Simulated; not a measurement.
# HgO: density-of-states calculation

HgO (6 atoms in the cell), computed with DFT wPBEh, scalar-relativistic, plane waves, PAW, no spin polarisation (unnamed code).

The structure derives from a Materials Project entry. Figures and captions count atoms from 1; the log counts them from 0 in places.

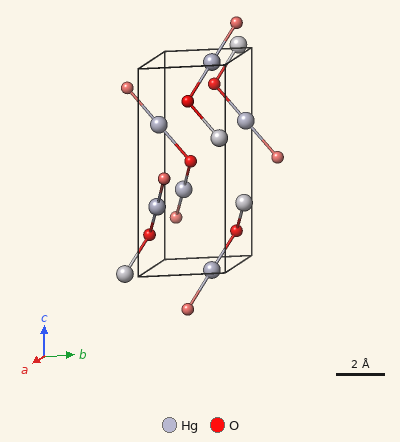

**Figure 1.** The structure (ball-and-stick view of the cell of the calculation, seen slightly off an axis; neighbours outside the cell are drawn fainter). An atom can appear more than once, as a periodic image.

**Summary**

| quantity | value |
| --- | --- |
| outcome | converged |
| space group (tolerance 0.01 Å) | P3₂21 (154) |
| electrons treated | 78 |
| free energy | −43111.3808 eV |
| Fermi energy | 9.136 eV |
| gap on the k-point mesh | 2.74 eV |
| pressure | −2.71 GPa |
| largest force (length of the vector) | 0.364 eV/Å |
| hardware | 4 threads of Arm Neoverse V2, 24 GiB of memory available, shared host |
| wall time | 15 s (CPU time 51 s) |
| peak memory | 1.1 GiB |

**Notes**

Warnings of the run: the exchange loop's threshold is looser than advised for the stress; the SCF threshold is looser than advised for the printed stress. Spin–orbit coupling is left out, which matters for Hg.

**Input file**
```yaml
crystal:
  lattice:
    - [3.74268518, 0.0, 0.0]
    - [-1.87134259, 3.2412604442, 0.0]
    - [0.0, 0.0, 8.9210241954]
  atoms:
    - { symbol: Hg, position: [0.7816451033, 0.7816451033, 0.0] }
    - { symbol: Hg, position: [0.2183548967, 0.0, 0.6666666667] }
    - { symbol: Hg, position: [0.0, 0.2183548967, 0.3333333333] }
    - { symbol: O, position: [0.4296206112, 0.4296206112, 0.5] }
    - { symbol: O, position: [0.5703793888, 0.0, 0.1666666667] }
    - { symbol: O, position: [0.0, 0.5703793888, 0.8333333333] }
basis:
  ecutwfc: 420
  ecutrho_ratio: 4
kpoints:
  mp_grid: { grid: [4, 4, 2] }
hamiltonian:
  xc: wpbeh
scf:
  occupations: { method: gaussian, width: 0.05 }
  n_extra_bands: 17
output:
  forces: true
  stress: true
  eigenvalues: true
  populations: true
  dos: { projected: true, de: 0.02 }
```

Launched with:
```bash
dft run input.yaml --threads 4 --pin off --max-ram 8192MiB --backend cpu --events-out ev --progress --plain --runs-dir out
```

**Output**
```
Warning: output.stress: scf.convergence.dr2_threshold = 1e-7 eV (the SCF's general default) is looser than the 6e-10 eV advised for a printed stress (1e-10 eV for each atom of the cell: 6). What an SCF threshold leaves in a stress goes as its square root, and in the free energy as the threshold itself, and one threshold admits the most on a small cell: of the crystals measured, under no hybrid functional and no lock of the moments, on runs that ended without the residual-converged pass, on stresses that held no estimate of that error, the worst erred by over 100 MPa in a component at 1e-7 eV an atom and by under 5 at 1e-10. Set scf.convergence.dr2_threshold to 6e-10 eV or tighter. The threshold is an SCF's pass mark: one that does not reach it within its budget of iterations ends unconverged, or closes short of it on a stop that the run arms, and scf.convergence.dr2_threshold's page says what that costs each kind of run
Warning: output.stress: scf.exx.energy_threshold = 1e-6 eV is looser than the 6e-8 eV advised for a stress under a hybrid functional (1e-8 eV for each atom of the cell: 6). Every SCF of the exchange loop can meet its threshold on dr2 while the loop round them stops early: no threshold on dr2 bounds what that leaves in the stress. Set scf.exx.energy_threshold to 6e-8 eV or tighter. The threshold is the loop's pass mark: a loop that does not reach it within its budget of cycles ends unconverged, and scf.exx.energy_threshold's page has the law
scf.n_extra_bands = 17 over 39 filled bands (N_el = 78.0): the run solves 56 bands
Engine: dft, aarch64-unknown-linux-gnu
Pseudopotentials: kind: paw
Pseudopotential: Hg, paw, valence charge 20, recommended cutoff 420 eV (normal), Hg.paw
Pseudopotential: O, paw, valence charge 6, recommended cutoff 420 eV (normal), O.paw
Functional definition: wPBEh
  parameter a = 0.25
  parameter omega = 0.11/bohr
  exchange = wpbe_x - a*pbe_x_sr(omega) + a*exact_x_sr(omega)
  correlation = pbe_c
Crystal: 6 atoms, lattice volume = 108.221 Å³
Basis set: ecut = 420 eV, 2141 PW (Γ), exchange–correlation on 54×54×120 points (8 copies of the dense FFT grid, shifted against one another)
Bands: 56, of which v1, the nominal top of the filled ones, is band 39 counted from 1 (38 counted from 0)
Symmetry: 6 space group operations
Space group: P3221 (ITA 154), of the structure as read, at distance tolerance 4.8e-5 Å
k-points: 8 of 32 (time reversal used)
Non-local potential: Hg, projectors of the file, l = 0: 3, l = 1: 2, l = 2: 2, l = 3: 1
Non-local potential: O, projectors of the file, l = 0: 2, l = 1: 2, l = 2: 1
PAW form: soft (Blöchl's): semilocal exchange-correlation on the pseudo side does not see the compensation charge
PAW frozen core: Hg, regenerated for the run's functional, and the local potential with it (the file was generated under x = pbe(κ = 0.804, μ = 0.2195149727645171), c = pbe(β = 0.06672455060314922))
PAW frozen core: O, regenerated for the run's functional, and the local potential with it (the file was generated under x = pbe(κ = 0.804, μ = 0.2195149727645171), c = pbe(β = 0.06672455060314922))
PAW one-centre angular grid: Hg, 590 points (default); XC on 64 Gauss nodes
PAW one-centre angular grid: O, 110 points (default); XC on 96 Gauss nodes
Initial density: superposition of atomic densities (neutral atoms: chi_scale 0, normalization atom), corrected by the library's trained network
Initial wavefunctions: pseudopotential atomic-orbital guess
Functional: x = wpbeh, c = pbe(β = 0.06672455060314922), warm-up for x = wpbeh + 0.25 (exact − pbe) at short range (hse, ω = 0.20786987370883472 Å⁻¹), c = pbe(β = 0.06672455060314922); HSE06 as its authors and Libxc compose it (pw.x's `hse`: `xc: hse06`)
SCF iter   1: F=—  HF=-43102.842287 eV  |F-HF|=—  |Δ(HF+E_count)|=         —  Δρ=7.21e-3  dr2=4.48e-2  ethr=1.77e-3  ⟨swp⟩=11.6  Hψ=2181  notcnv=0
preconditioner: auto → none  [insulator: Δε(μ)=1.563 eV  Ē_g=15.521 eV  σ=0.050 eV  W_gap=1.00  n_scr=36 (ndim 8)  ℏωp=26.2 eV  f_vac=0.055  D(μ)=0.00/eV (n_scr^D=0)]
SCF iter   2: F=—  HF=-43102.831050 eV  |F-HF|=—  |Δ(HF+E_count)|=   1.12e-2  Δρ=3.15e-3  dr2=1.07e-2  ethr=5.74e-5  ⟨swp⟩=3.2  Hψ=1144  notcnv=0
SCF iter   3: F=—  HF=-43102.828831 eV  |F-HF|=—  |Δ(HF+E_count)|=   2.22e-3  Δρ=1.65e-3  dr2=1.47e-3  ethr=1.37e-5  ⟨swp⟩=3.0  Hψ=880  notcnv=0
iter 4 solved again at ethr=1.56e-7 eV; its pass at ethr=1.88e-6 eV (dr2=1.22e-4 eV) is discarded
SCF iter   4: F=-43102.828647 eV  HF=-43102.828611 eV  |F-HF|=3.62e-5  |Δ(HF+E_count)|=   2.20e-4  Δρ=6.51e-4  dr2=1.21e-4  ethr=1.56e-7  ⟨swp⟩=2.0  Hψ=1564  notcnv=0
SCF 1 stopped early in 4 iterations: F = -43102.828647 eV  dr2 = 1.21e-4
  greatest PAW one-centre occupation: 1.000 electrons in one spin orbital (limit 2), on the Hg atom at site 2 (counted from 0), in its partial waves of l = 1
Initial density: handed on by an earlier stage of this run
Initial wavefunctions: those handed on with the density
Functional: x = wpbeh + 0.25 (exact − pbe) at short range (hse, ω = 0.20786987370883472 Å⁻¹), c = pbe(β = 0.06672455060314922); HSE06 as its authors and Libxc compose it (pw.x's `hse`: `xc: hse06`)
Exchange kernel: α = 0.2500, screened, ω = 0.2079 Å⁻¹, Wigner–Seitz truncation, v(0) = 1027.8982 eV·Å³, q-mesh 4×4×2, nearest image of the exchange supercell L = 14.97 Å, pair-density grid 18×18×45, without the augmentation charges, whose exchange is taken in its separable form by FFT convolution over the k-point mesh (sized by the pseudopotential files, 24×24×60 at the most), smooth part of the exact exchange by density-matrix convolution
Frozen-core exchange: fock
SCF iter   1: F=—  HF=-43111.394143 eV  |F-HF|=—  |Δ(HF+E_count)|=         —  Δρ=1.14e-2  dr2=1.38e-1  ethr=1.55e-6  ⟨swp⟩=6.9  Hψ=1929  notcnv=0
preconditioner: auto → none  [insulator: Δε(μ)=2.717 eV  Ē_g=17.799 eV  σ=0.050 eV  W_gap=1.00  n_scr=36 (ndim 8)  ℏωp=26.2 eV  f_vac=0.050  D(μ)=0.00/eV (n_scr^D=0)]
SCF iter   2: F=—  HF=-43111.353371 eV  |F-HF|=—  |Δ(HF+E_count)|=   4.08e-2  Δρ=6.91e-3  dr2=2.52e-2  ethr=1.55e-6  ⟨swp⟩=4.0  Hψ=1524  notcnv=0
SCF iter   3: F=—  HF=-43111.382818 eV  |F-HF|=—  |Δ(HF+E_count)|=   2.94e-2  Δρ=3.41e-3  dr2=1.09e-2  ethr=1.55e-6  ⟨swp⟩=4.0  Hψ=1136  notcnv=0
SCF iter   4: F=—  HF=-43111.379461 eV  |F-HF|=—  |Δ(HF+E_count)|=   3.36e-3  Δρ=1.06e-3  dr2=8.13e-4  ethr=1.55e-6  ⟨swp⟩=3.0  Hψ=918  notcnv=0
SCF iter   5: F=—  HF=-43111.381256 eV  |F-HF|=—  |Δ(HF+E_count)|=   1.79e-3  Δρ=1.24e-3  dr2=1.78e-3  ethr=5.38e-7  ⟨swp⟩=4.0  Hψ=958  notcnv=0
SCF iter   6: F=—  HF=-43111.380853 eV  |F-HF|=—  |Δ(HF+E_count)|=   4.03e-4  Δρ=4.06e-4  dr2=2.79e-4  ethr=5.38e-7  ⟨swp⟩=4.0  Hψ=952  notcnv=0
SCF iter   7: F=-43111.380793 eV  HF=-43111.380798 eV  |F-HF|=5.50e-6  |Δ(HF+E_count)|=   5.46e-5  Δρ=7.62e-5  dr2=1.19e-5  ethr=2.58e-7  ⟨swp⟩=3.0  Hψ=794  notcnv=0
SCF 2 stopped early in 7 iterations: F = -43111.380793 eV  dr2 = 1.19e-5
  Residual-converged pass: ⟨swp⟩=4.0  Hψ=1138  notcnv=0  max |occ|·‖R‖ = 6.1e-6 eV (tolerance 6.7e-6 eV)  dr2=1.17e-5  dr2_onsite=1.99e-7  max |Δocc| = 0.0e0
  greatest PAW one-centre occupation: 1.001 electrons in one spin orbital (limit 2), on the Hg atom at site 2 (counted from 0), in its partial waves of l = 0
hybrid outer 1: dexx = +3.914e-2 eV, tail = 1.16e-4 eV
Exchange kernel: α = 0.2500, screened, ω = 0.2079 Å⁻¹, Wigner–Seitz truncation, v(0) = 1027.8982 eV·Å³, q-mesh 4×4×2, nearest image of the exchange supercell L = 14.97 Å, pair-density grid 18×18×45, without the augmentation charges, whose exchange is taken in its separable form by FFT convolution over the k-point mesh (sized by the pseudopotential files, 24×24×60 at the most), smooth part of the exact exchange by density-matrix convolution
Frozen-core exchange: fock
SCF iter   1: F=—  HF=-43111.380849 eV  |F-HF|=—  |Δ(HF+E_count)|=         —  Δρ=1.10e-4  dr2=8.05e-6  ethr=7.44e-7  ⟨swp⟩=5.4  Hψ=1179  notcnv=0
preconditioner: auto → none  [insulator: Δε(μ)=2.736 eV  Ē_g=17.708 eV  σ=0.050 eV  W_gap=1.00  n_scr=36 (ndim 8)  ℏωp=26.2 eV  f_vac=0.063  D(μ)=0.00/eV (n_scr^D=0)]
SCF iter   2: F=—  HF=-43111.380848 eV  |F-HF|=—  |Δ(HF+E_count)|=   1.90e-6  Δρ=2.99e-5  dr2=6.12e-7  ethr=9.39e-9  ⟨swp⟩=3.0  Hψ=878  notcnv=0
SCF iter   3: F=—  HF=-43111.380849 eV  |F-HF|=—  |Δ(HF+E_count)|=   1.61e-6  Δρ=2.22e-5  dr2=5.27e-7  ethr=2.71e-10  ⟨swp⟩=4.2  Hψ=1099  notcnv=0  defer=1
SCF iter   4: F=—  HF=-43111.380849 eV  |F-HF|=—  |Δ(HF+E_count)|=   1.31e-7  Δρ=1.12e-6  dr2=4.80e-9  ethr=2.71e-10  ⟨swp⟩=3.0  Hψ=863  notcnv=0
SCF iter   5: F=-43111.380849 eV  HF=-43111.380849 eV  |F-HF|=2.32e-9  |Δ(HF+E_count)|=   2.23e-8  Δρ=2.29e-6  dr2=3.26e-9  ethr=3.04e-12 (applied; sched 1.00e-12)  ⟨swp⟩=4.0  Hψ=991  notcnv=0
SCF 3 converged in 5 iterations: F = -43111.380849 eV  dr2 = 3.26e-9
  Residual-converged pass: ⟨swp⟩=2.6  Hψ=768  notcnv=0  max |occ|·‖R‖ = 7.6e-7 eV (tolerance 7.7e-7 eV)  dr2=3.26e-9  dr2_onsite=2.05e-10  max |Δocc| = 0.0e0
```

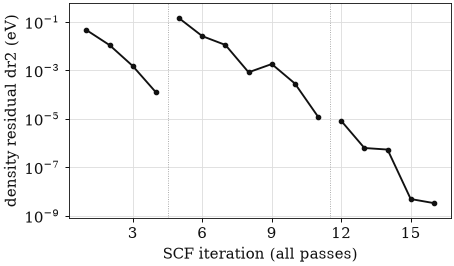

**Figure 2.** Convergence of the self-consistent field: density residual dr2 against the SCF iteration. The run starts with a semilocal functional; after that each stretch between dotted lines is one SCF of the hybrid functional between two exact rebuilds of the exchange operator by the outer loop. Early passes are stopped at a loose threshold. The passes take 4, 7 and 5 iterations.

```
hybrid outer 2: dexx = +2.152e-6 eV, tail = 5.90e-8 eV, Δε = 1.90e-3 eV (about 4.46e-5 eV left of the loop's levels), ΔF = 6.26e-3 eV/Å (tail 7.66e-4)
hybrid SCF converged: 2 outer / 12 inner (+4 warm-up), last move |dexx| = 2.15e-6 eV, tail = 5.90e-8 eV
Stability not checked: this state was not tested for a lower state beside it, because the functional holds exact exchange (a hybrid, or Hartree-Fock), whose exchange loop this test does not read (fock_operator; see scf.lower_state_search)
Free energy (F): -43111.380849 eV
Frozen-core exchange: fock
Harris-Foulkes:  -43111.380849 eV  (|F-HF|=2.32e-9)
Internal energy: -43111.380849 eV  (E = F + TS)
E sigma→0 (E₀):  -43111.380849 eV
Fermi energy:    9.136171 eV
--- Per-component energies (eV) ---
  E_band       = -1579.339320
  E_kinetic    = 2326.931172
  E_local      = -9646.787986  (includes V_loc(G=0)·N_el)
  E_nonlocal   = 368.562912
  E_hartree    = 4027.045386
  E_xc         = -700.405871
  E_vxc        = -841.124517  (∫ρ·V_xc dr)
  E_exx        = -289.348116  (= α·E_x^exact, valence–valence)
  E_paw        = -30166.657435  (= ΣΔE_a)
  E_vpaw       = -1262.326286  (= ΣTr[D̂ρ^β])
  E_aug_tail   = 0.010048  (compensation charges beyond the density's cutoff)
  E_ewald      = -9024.970840
  E_core_change = -5.760119  (= ΣΔE_core)
  E_smearing   = -0.000000  (= −TS)
  E_closure    = -0.000000  (closes the sum)
  Σ components = -43111.380849   (vs F -43111.380849, Δ=0.00e0)
--- Forces (eV/Å), atoms counted from 1 ---
  atom   1  Hg    -0.01332478    -0.02307919    -0.00000000
  atom   2  Hg     0.02664955    -0.00000000    -0.00000000
  atom   3  Hg    -0.01332478     0.02307919     0.00000000
  atom   4  O     -0.18186145    -0.31499327    -0.00000000
  atom   5  O      0.36372290     0.00000000     0.00000000
  atom   6  O     -0.18186145     0.31499327    -0.00000000
  max |Σ_I F_I| component: 8.79e-17 eV/Å
--- Stress (GPa, compression-positive) ---
       -2.241215      -0.000000      -0.000000
        0.000000      -2.241215       0.000000
       -0.000000       0.000000      -3.636075
  P = ⅓ Tr σ = -2.7062 GPa (-27.062 kbar)
--- Band table (eV; the first three rows and the last of 8) ---
  k-point 0: bands = ["-109.5817", "-109.5815", "-109.5815", "-56.9340", "-56.9340", "-56.9231", "-56.7877", "-56.7864", "-56.7864", "-56.7504", "-56.7504", "-56.7483", "-11.1089", "-10.4389", "-10.4389", "0.5919", "0.5919", "1.0512", "1.1819", "1.1819", "1.5407", "1.9334", "2.0631", "2.0631", "2.1830", "2.1830", "2.2890", "2.2890", "2.3555", "2.4798", "4.5387", "4.5387", "5.8612", "6.1873", "6.3261", "6.3261", "7.3923", "7.6455", "7.6455", "10.5032", "12.8829", "12.8829", "16.4462", "16.4462", "19.4284", "20.5458", "20.5458", "21.1109", "22.7536", "23.4698", "23.4698", "24.7247", "24.7247", "25.1959", "25.2435", "25.2435"]
  k-point 1: bands = ["-109.5816", "-109.5816", "-109.5813", "-56.9376", "-56.9267", "-56.9267", "-56.7873", "-56.7873", "-56.7859", "-56.7511", "-56.7490", "-56.7490", "-10.8991", "-10.8991", "-10.1830", "0.0285", "0.9076", "0.9076", "1.5799", "1.7123", "1.7123", "1.7808", "1.9085", "1.9085", "2.1010", "2.1691", "2.2721", "2.2721", "2.4289", "2.4289", "4.5664", "4.5664", "4.8884", "6.5472", "6.5957", "6.5957", "7.2367", "7.6830", "7.6830", "11.3477", "11.3477", "13.3212", "15.4641", "19.4156", "19.4156", "19.7056", "19.7056", "21.4153", "22.6372", "22.6372", "24.1174", "24.1174", "24.1213", "24.2420", "25.0286", "26.0469"]
  k-point 2: bands = ["-109.5817", "-109.5814", "-109.5814", "-56.9343", "-56.9341", "-56.9234", "-56.7888", "-56.7878", "-56.7870", "-56.7512", "-56.7508", "-56.7489", "-10.9980", "-10.4248", "-10.3960", "0.5515", "0.5950", "1.1289", "1.2744", "1.3609", "1.5161", "1.9547", "2.1503", "2.1940", "2.2305", "2.2641", "2.3466", "2.3664", "2.4085", "2.4738", "4.5592", "4.7846", "5.1475", "5.9898", "6.2610", "6.5519", "7.1010", "7.3922", "7.6120", "11.2161", "13.5038", "13.7786", "16.0885", "16.3919", "17.0478", "18.0000", "18.2703", "20.0285", "21.1236", "22.0505", "22.9150", "23.5959", "24.2974", "25.4627", "25.6625", "26.5413"]
  k-point 7: bands = ["-109.5816", "-109.5816", "-109.5814", "-56.9381", "-56.9274", "-56.9272", "-56.7896", "-56.7890", "-56.7880", "-56.7521", "-56.7504", "-56.7501", "-10.7383", "-10.7134", "-10.1950", "0.1750", "0.9408", "1.0200", "1.5908", "1.7350", "1.7531", "1.8599", "1.9373", "2.0383", "2.2344", "2.2917", "2.3816", "2.4848", "2.5429", "2.5475", "4.7991", "4.8891", "5.4933", "5.7810", "6.0026", "6.3333", "6.7894", "6.9904", "7.4740", "12.8970", "13.4122", "14.4601", "14.9637", "15.9129", "16.3331", "16.4182", "17.5744", "17.8055", "19.2265", "21.8605", "22.1644", "24.2651", "24.6824", "25.6386", "26.2345", "26.8241"]
--- Löwdin populations: 6 sites ---
  site symbol       q [e]
     0     Hg     18.7889
     1     Hg     18.7889
     2     Hg     18.7889
     3      O      7.0561
     4      O      7.0561
     5      O      7.0561
  spilling = 0.005962 (of n_electrons = 78.000000)
```

**File populations.tsv**
```
# site	symbol	l	j	q
# orbitals = lowdin
# n_electrons = 78.000000
# spilling = 0.005962
0	Hg	0_5S	-	1.995937
0	Hg	0_6S	-	0.984618
0	Hg	1_5P	-	5.998918
0	Hg	2_5D	-	9.809381
1	Hg	0_5S	-	1.995937
1	Hg	0_6S	-	0.984618
1	Hg	1_5P	-	5.998918
1	Hg	2_5D	-	9.809381
2	Hg	0_5S	-	1.995937
2	Hg	0_6S	-	0.984618
2	Hg	1_5P	-	5.998918
2	Hg	2_5D	-	9.809381
3	O	0_2S	-	1.910185
3	O	1_2P	-	5.145941
4	O	0_2S	-	1.910185
4	O	1_2P	-	5.145941
5	O	0_2S	-	1.910185
5	O	1_2P	-	5.145941
```

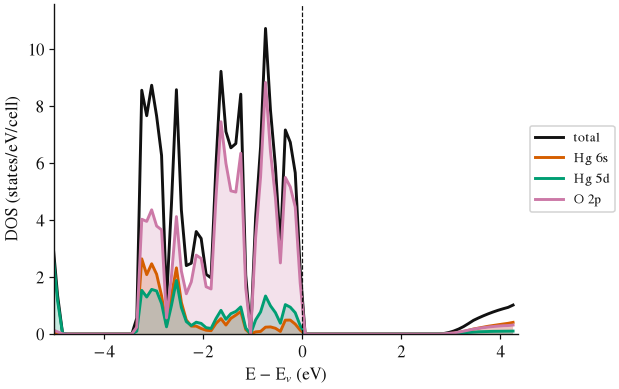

**Figure 3.** Density of states (projected on Löwdin-orthogonalised atomic shells), with energies from the valence-band top. There is a gap of 2.74 eV on the k-point mesh.

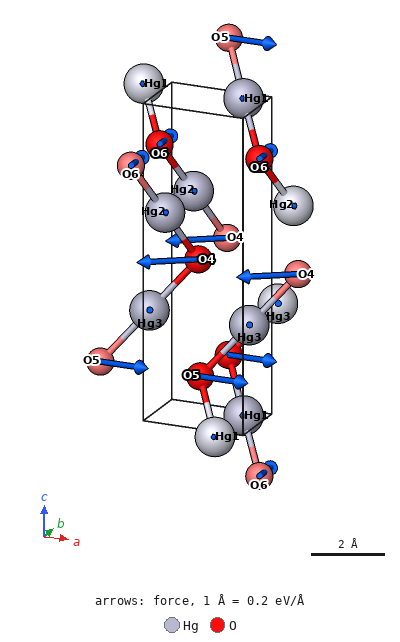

**Figure 4.** Forces on the atoms as blue arrows (ball-and-stick view of the cell of the calculation, seen slightly off an axis; neighbours outside the cell are drawn fainter; atoms are numbered from 1 in the order of the input). The largest act on all 3 O atoms (0.36 eV/Å). The geometry is not a stationary point of this energy.
